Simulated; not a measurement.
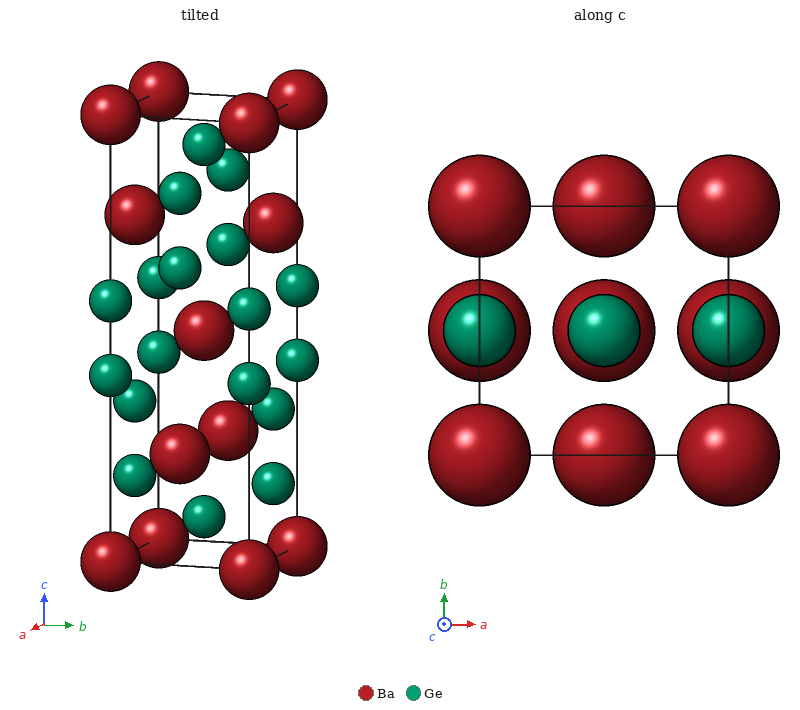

Spheres-only representation of a periodic structure, projected slightly off an axis and along the c axis. The conventional unit cell is outlined; an atom on or near a face, edge or corner is repeated at each equivalent position.

BaGe₂, space group I4_1/amd (No. 141), a = 4.814 Å, b = 4.814 Å, c = 14.871 Å, α = 90.00°, β = 90.00°, γ = 90.00°. The cell started as a structure as deposited in the Crystallography Open Database. Earlier steps of the study may have refined or changed the cell and positions. It was run through an electronic-structure code as a DFT input.

This one geometry was computed with an electronic-structure code (DFT, plane waves, PAW) at three levels of theory: PBE, LDA and r2SCAN.

Which level gives the highest pressure at this volume, and what does that say about its equilibrium volume?

Answer. Highest: PBE (0.0 GPa), which points to the largest equilibrium volume. Lowest, with the smallest volume: LDA (-3.7 GPa). Levels within 0.5 GPa of each other can't be told apart.

How does the band gap change with the level of theory?

Answer. All levels give a metal.

Collect the results in a table.

Answer.
| level | cutoff (eV) | k-mesh of the run's cell | gap (eV) | pressure (GPa) |
| --- | --- | --- | --- | --- |
| PBE | 420 | 10×10×10 | metal | 0.0 |
| LDA | 420 | 10×10×10 | metal | -3.7 |
| r2SCAN | 500 | 10×10×10 | metal | -0.9 |

Gaps are taken on the k-mesh, the band path or extra points of each run.

Wall time of the runs with 6 atoms in the input: PBE single point, 4.4 min; LDA single point, 5.6 min; r2SCAN single point, 6.9 min. They ran on one thread of Intel Xeon Platinum 8375C (Ice Lake). Launch command: `dft run input.yaml --threads 1 --pin off --max-ram 2560MiB --backend cpu --events-out ev --progress --plain --runs-dir out`. This isn't a like-for-like benchmark. The hosts were shared, and the program was a development build.
